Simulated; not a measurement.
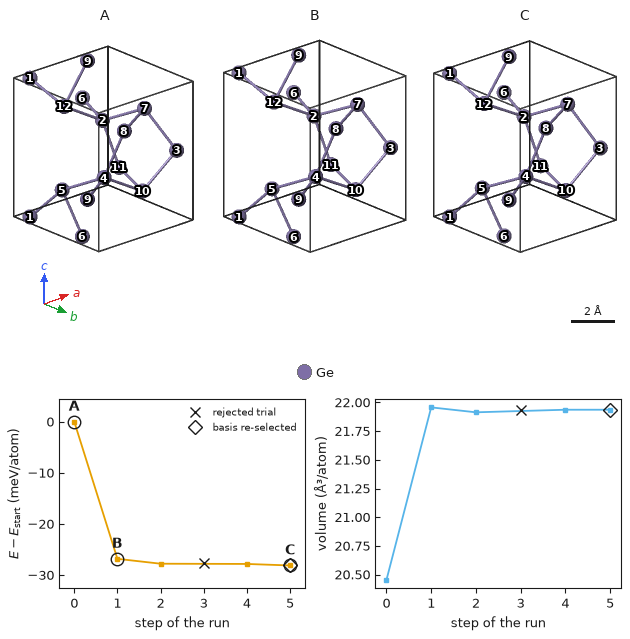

Frames of a relaxation of solid Ge (set up in P4_32_12), marked on the history of the run. Style: ball-and-stick. Shown: the cell of the calculation, from a free direction.

Phase: ST12.

These are results of DFT, revPBE, plane waves (420 eV) with PAW, scalar-relativistic, not measurements.

Input
```yaml
crystal:
  lattice:
    - [5.93, 0.0, 0.0]
    - [0.0, 5.93, 0.0]
    - [0.0, 0.0, 6.98]
  atoms:
    - { symbol: Ge, position: [0.0912, 0.0912, 0.0] }
    - { symbol: Ge, position: [0.4088, 0.5912, 0.75] }
    - { symbol: Ge, position: [0.9088, 0.9088, 0.5] }
    - { symbol: Ge, position: [0.5912, 0.4088, 0.25] }
    - { symbol: Ge, position: [0.173, 0.3784, 0.2486] }
    - { symbol: Ge, position: [0.1216, 0.673, 0.9986] }
    - { symbol: Ge, position: [0.827, 0.6216, 0.7486] }
    - { symbol: Ge, position: [0.8784, 0.327, 0.4986] }
    - { symbol: Ge, position: [0.673, 0.1216, 0.0014] }
    - { symbol: Ge, position: [0.6216, 0.827, 0.2514] }
    - { symbol: Ge, position: [0.327, 0.8784, 0.5014] }
    - { symbol: Ge, position: [0.3784, 0.173, 0.7514] }
hamiltonian:
  xc: revpbe
  pseudopotentials:
    kind: paw
    paw:
      Ge: "pseudopotentials/Ge.paw"
basis:
  ecutwfc: 420
  fft_grid_basis: typed
kpoints:
  mp_grid: { grid: [3, 3, 3], shift: [0, 0, 0] }
magnetization:
  spin_polarized: false
scf:
  occupations: { method: fermi_dirac, width: 0.05 }
relax:
  max_steps: 60
  f_tol: 0.01
  cell: {}
```

Launched with:
```bash
dft run input.yaml --threads 4 --pin off --max-ram 8192MiB --backend cpu --events-out ev --progress --plain --runs-dir out
```

What happens along the run?

After 3 accepted moves (5 points after the start) the energy has fallen by 28.1 meV per atom. Largest force component: 0.31 eV/Å at the start, 0.0015 eV/Å at the end. Pressure: 5.23 GPa at the start and 0.02 GPa at the end. The line search rejected the trial step at point 3 of the run, counted from 0. The SCF was repeated once at an unchanged geometry on a basis and grid sized afresh for the cell, which shifted the energy by 0.3 meV per atom at most. The largest moves relative to the cell, 0.054 Å, are those of 8 atoms (Ge5, Ge6, Ge7, Ge8 and others). Ge7 goes along [1 3 2]. The drawn cell changes as follows: a = b 5.930 → 6.038 Å (+1.8 %), c 6.980 → 7.221 Å (+3.4 %); the volume changes by +7.2 %. Among the contacts that change: Ge10–Ge11 2.488 → 2.565 Å, Ge1–Ge12 2.479 → 2.556 Å, Ge1–Ge6 2.486 → 2.530 Å. Among the angles between lasting bonds that change: Ge6–Ge1–Ge9 98.3° → 101.2°, Ge2–Ge12–Ge9 94.2° → 91.4°, Ge5–Ge1–Ge6 132.4° → 130.0°. The space group stays P4_32_12 (No. 96). Energy changes below include the shifts from bases selected anew. From step 0 to 1: Ge atoms move most (0.06 Å), volume +7.3 %, energy −26.8 meV per atom. From step 1 to 5: Ge atoms move most (0.04 Å), energy −1.3 meV per atom.

```csv
step,"E − E(0), meV/atom","largest force component, eV/Å","pressure, GPa","volume, Å³/atom",note
0,0.00,0.3148,5.23,20.454,
1,-26.82,0.0587,0.35,21.957,
2,-27.78,0.0125,0.10,21.914,
3,-27.70,0.0178,-0.01,21.938,rejected
4,-27.82,0.0014,0.00,21.937,
5,-28.12,0.0015,0.02,21.937,"same geometry, new basis"
```

Timing: the revPBE relaxation behind this (12 atoms in its input) took 25 s on 4 threads of Arm Neoverse V1, with a peak memory of 0.8 GiB. The host was shared with other jobs. The program was a development build.
